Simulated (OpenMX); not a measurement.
## Energy of MgSe along an even scaling of the cell

System: MgSe (F-43m, 2 atoms in the cell).
Method: Kohn-Sham DFT of a periodic cell, PBE, OpenMX 2013 PBE set, no spin polarisation (OpenMX 3.8.5).

The 7 runs differ only in the geometry, by an even scaling of the cell at fixed fractional positions. The structure derives from a Materials Project entry.

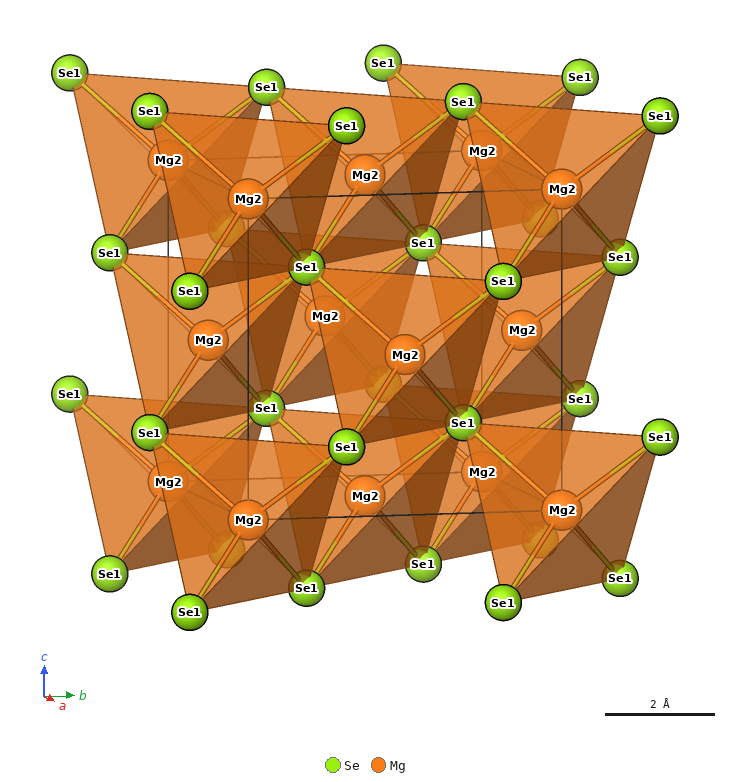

Figure 1. The structure of run 4 (polyhedral view of the cell 4 times as large as that of the calculation, set on its symmetry axes, seen slightly off an axis; polyhedra are completed across the faces of the cell; atoms are numbered from 1 in the order of the input).

**Input of run 4**
```
System.CurrrentDirectory             ./
System.Name                          MgSe
DATA.PATH                            ./DFT_DATA13
level.of.stdout                      1
level.of.fileout                     0
Species.Number                       2
<Definition.of.Atomic.Species
  Se  Se7.0-s3p2d2           Se_PBE13
  Mg  Mg7.0-s3p2d1           Mg_PBE13
Definition.of.Atomic.Species>

Atoms.Number                         2
Atoms.SpeciesAndCoordinates.Unit     FRAC
<Atoms.SpeciesAndCoordinates
    1  Se    0.7500000000    0.7500000000    0.7500000000   3.000  3.000
    2  Mg    0.0000000000    0.0000000000    0.0000000000   4.000  4.000
Atoms.SpeciesAndCoordinates>

Atoms.UnitVectors.Unit               Ang
<Atoms.UnitVectors
     0.0000000000    2.9689276942    2.9689276942
     2.9689276942    0.0000000000    2.9689276942
     2.9689276942    2.9689276942    0.0000000000
Atoms.UnitVectors>

scf.XcType                           GGA-PBE
scf.SpinPolarization                 off
scf.ElectronicTemperature            580.226
scf.energycutoff                     500.0
scf.maxIter                          100
scf.EigenvalueSolver                 band
scf.Kgrid                            9 9 9
scf.Mixing.Type                      rmm-diisk
scf.Init.Mixing.Weight               0.05
scf.Min.Mixing.Weight                0.001
scf.Max.Mixing.Weight                0.3
scf.Mixing.History                   25
scf.Mixing.StartPulay                8
scf.criterion                        1.0e-8
scf.stress.tensor                    on
MD.Type                              nomd
```

Command:
```bash
openmx MgSe.dat -nt 1 > MgSe.std
```

Lattice vectors (Å) and fractional positions of run 4:
```
   0.000000    2.968928    2.968928
   2.968928    0.000000    2.968928
   2.968928    2.968928    0.000000
Se  0.750000  0.750000  0.750000
Mg  0.000000  0.000000  0.000000
```

Run 3 has the same physical settings and fractional positions; its lattice vectors (Å) are:
```
   0.000000    2.949001    2.949001
   2.949001    0.000000    2.949001
   2.949001    2.949001    0.000000
```

**Results, with one run withheld**

```tsv
run	volume per atom (Å³)	free energy per atom, from the lowest run given (meV)	gap on the mesh (eV)
1	24.600	45.97	3.25
2	25.123	29.32	3.13
3	25.646	?	?
4	26.170	8.08	2.90
5	26.693	2.51	2.79
6	27.216	0.00	2.68
7	27.740	0.32	2.57
```

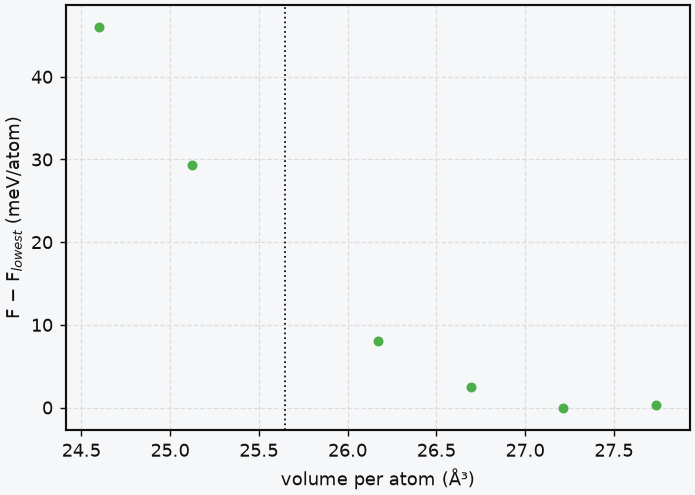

Figure 2. Free energy per atom of the runs given; the dotted line marks run 3.

What should run 3 give?

A cubic polynomial in V^(−2/3) (the Birch–Murnaghan form), fitted to the 6 runs given, misses them by at most 0.06 meV per atom. With x = V^(−2/3) − 0.11331 Å⁻², it reads F = 7.38 + 4511.1 x + 6.7595e+05 x² + 5.6815e+05 x³ (meV per atom). At run 3 it gives 16.86 meV per atom, and the run itself gives 16.82. The fit has its minimum at 27.425 Å³ per atom, where V d²F/dV² gives 42.1 GPa: the bulk modulus at this level, since symmetry fixes the shape and the positions. The gap on the mesh goes, without turning, from 3.25 eV in run 1 to 2.57 eV in run 7; run 3 has 3.01 eV. These are gaps of this functional on this mesh, which can miss the band edges; they aren't the measured gap.

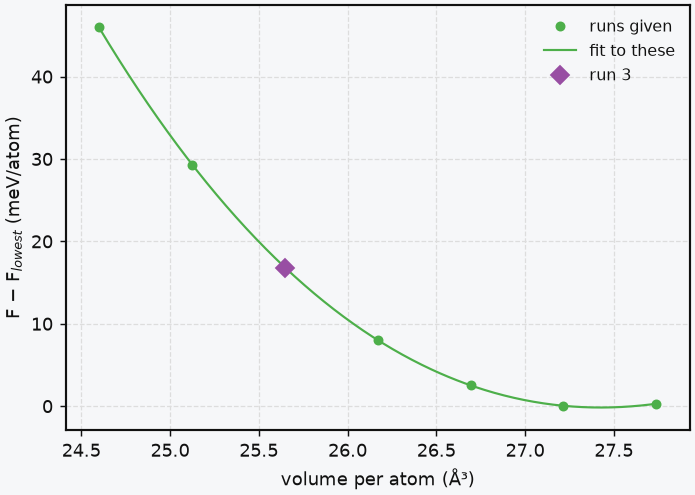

Figure 3. The fit and the withheld run.

**Some lines of the output (run 3)**
```
[...]
  Cell_Volume =    346.139722524834 (Bohr^3)
        Total energy (Hartree) at MD = 1
   kloop=0
   kloop=1
   kloop=364
```

Notes: With a small basis of atomic orbitals these values can differ much from converged plane-wave results.

Timing: 7 timed runs behind this (PBE single point; inputs of 2 atoms) needed 75 s to 1.7 min of wall time each (median 89 s), on one thread of Arm Neoverse N1. The hosts were shared with other jobs.
